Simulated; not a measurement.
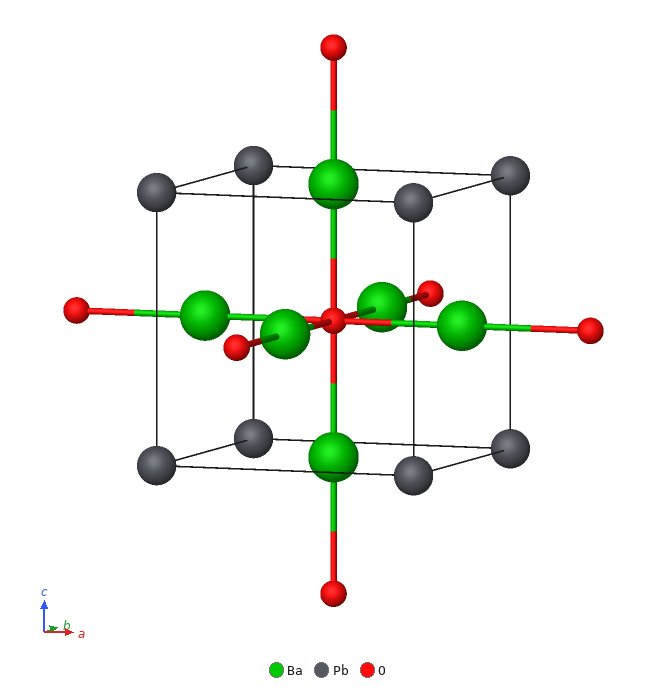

The figure gives a ball-and-stick picture of the atoms, viewed slightly off an axis. Thin lines show the conventional unit cell, with boundary atoms drawn in all their periodic places. Atoms outside the box are added where they are bonded to one inside. Cell: a = 5.49 Å, b = 5.49 Å, c = 5.49 Å, α = 90.00°, β = 90.00°, γ = 90.00°.

The initial geometry was a structure as deposited in the Crystallography Open Database. Earlier steps of the study, as a rule a relaxation of our own, may have changed the cell and positions, so they can lie some per cent off the listed ones. The program was used for an electronic-structure calculation on it.

Q: Give a description of the structure.

A: The solid is Ba₃PbO. It is primitive cubic, space group Pm-3m (No. 221). It belongs to the family called cubic antiperovskite. Cell content 3 Ba, 1 Pb, 1 O; Z = 1. Ba is surrounded by two O in a linear arrangement at about 2.7 Å. The coordination shell of O holds six Ba in an octahedral arrangement at about 2.7 Å. The bonds build a three-dimensional framework; Pb atoms get no bond from the drawing's distance rule.

Results below were computed with an electronic-structure code, DFT r2SCAN, scalar-relativistic, plane waves, PAW; the settings were plane waves up to 500 eV, the zone sampled with 8×8×8 points, Gaussian smearing of 0.1 eV, no spin polarisation.

Q: Predict the gap.

A: No gap: in this calculation bands cross the Fermi level.

Q: State the Bader charges by element.

A: Ba +1.21 e; Pb -2.14 e; O -1.50 e.

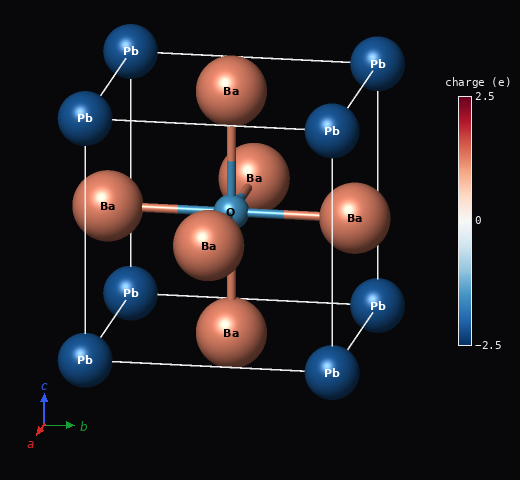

The atoms coloured by those charges. The run's cell of 5 atoms is drawn.

Q: Is the structure in equilibrium?

A: Yes. All forces vanish to within 0.01 eV/Å. The pressure is 0.0 GPa, close to zero.

A run of the r2SCAN single point behind this (5 atoms in its input) took 2 min (wall time) on one thread of Arm Neoverse V2. The command was `dft run input.yaml --threads 1 --pin off --max-ram 2560MiB --backend cpu --events-out ev --progress --plain --runs-dir out`. The host was shared, so the time is rough. The program was a development build.
